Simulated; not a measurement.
```
W O
1.0
     7.62659    0.00000    0.00000
     0.00000    7.62659    0.00000
     0.00000    0.00000    3.93733
W O
4 12
Direct
  0.73154 0.23154 0.05840
  0.26846 0.76846 0.05840
  0.23154 0.26846 0.94160
  0.76846 0.73154 0.94160
  0.74397 0.24397 0.50711
  0.75603 0.74397 0.49289
  0.25603 0.75603 0.50711
  0.24397 0.25603 0.49289
  0.50507 0.75087 0.00474
  0.00507 0.74913 0.99526
  0.75087 0.49493 0.99526
  0.49493 0.24913 0.00474
  0.24913 0.50507 0.99526
  0.74913 0.99493 0.00474
  0.25087 0.00507 0.00474
  0.99493 0.25087 0.99526
```

Space group P-42₁m; a structure from a database of computed crystals, not necessarily the ambient phase; started from the database_113 prototype, which need not be the ambient phase.

Theory: DFT PBE, scalar-relativistic, plane waves, PAW.

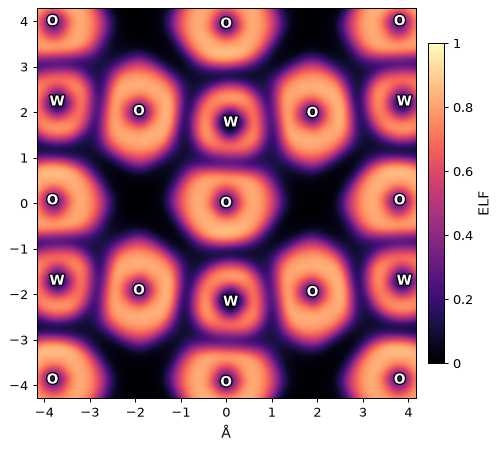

WO₃. Electron localisation function on the (100) plane of the conventional cell.

Core electrons are frozen (PAW), and the valence fields are smoothed inside the atomic spheres.

**Describe what can be read from this map.**

The section cuts through W and O sites.
W–O (1.77 Å): the ELF peaks at about 0.75 in the valence shell of O, 0.5 Å from its nucleus, and drops to about 0.30 between the two atoms.
W–O (1.82 Å): the ELF peaks at about 0.80 in the valence shell of O, 0.5 Å from its nucleus, and drops to about 0.30 between the two atoms.
W–O (2.03 Å): the ELF peaks at about 0.85 in the valence shell of O, 0.6 Å from its nucleus, and drops to about 0.20 between the two atoms.
The features right at W lie inside the PAW spheres, where the map follows smoothed inner orbitals and isn't to be read closely.

**Does the calculation make it a metal, or give it a gap?**

It is gapped, with a Kohn–Sham gap of 1.3 eV on the k-point mesh (the band edges may lie off the mesh, which would make the gap smaller).

Run time: the PBE cell relaxation behind this (16 atoms in its input) took 4.8 min (wall time) on one thread of Intel Xeon 6975P-C (Granite Rapids), with a peak memory of 0.71 GiB. The command was `dft run input.yaml --threads 1 --pin off --max-ram 2560MiB --backend cpu --events-out ev --progress --plain --runs-dir out`. The host was shared, so the time is rough. The program was a development build.
